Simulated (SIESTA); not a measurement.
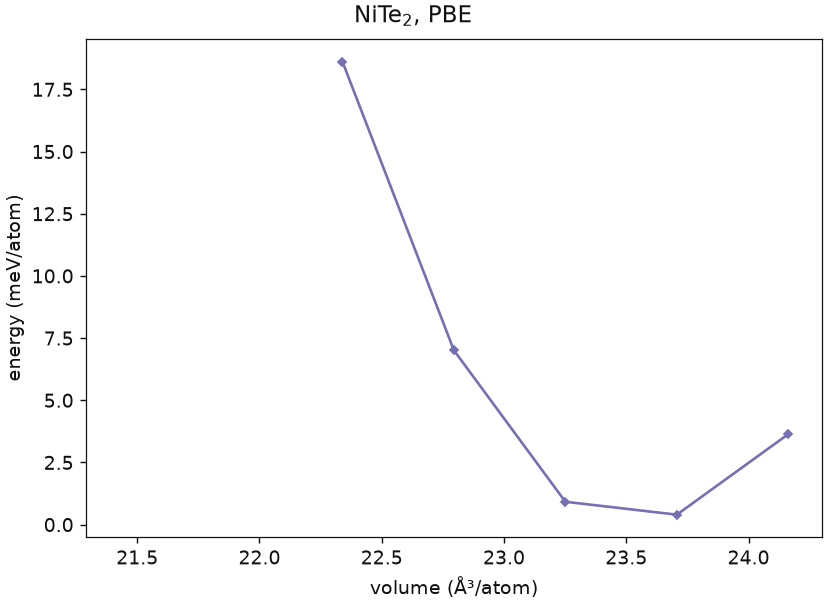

The figure shows the energy against volume for NiTe₂, space group P-3m1 (No. 164).

Cell as given: a = 3.861 Å, b = 3.861 Å, c = 5.297 Å, α = 90.00°, β = 90.00°, γ = 120.00°; 3 atoms.

How it was computed, with SIESTA 5.4.2: DFT in numerical atomic orbitals with pseudopotentials, collinear spins; energies at scaled volumes of the given cell, shape and fractions fixed, counted from the fit's minimum, third-order Birch-Murnaghan fit. Level: PBE, collinear spin.

k mesh 8×8×5; occupations Fermi–Dirac; smearing width 0.05 eV; potentials PseudoDojo 0.4 standard, converted to PSML, two zetas on semicore shells; program settings basis DZP, mesh cutoff 800 Ry.

The points at volume 21.43 Å³/atom and 21.88 Å³/atom are left out of the plot. What values does the calculation give there?

| volume (Å³/atom) | energy (meV/atom) |
| --- | --- |
| 21.43 | 58.92 |
| 21.88 | 35.08 |

Limits of the calculation: mulliken charges of long orbitals; short basis over semicore shells; shape and atomic fractions are frozen while scaling, which makes layered, chain and framework solids too stiff.

Cost: the PBE equation of state behind this (3 atoms in its input) took 16 min of wall time on one thread of Arm Neoverse V1. The host was shared with other jobs, which can slow a run.
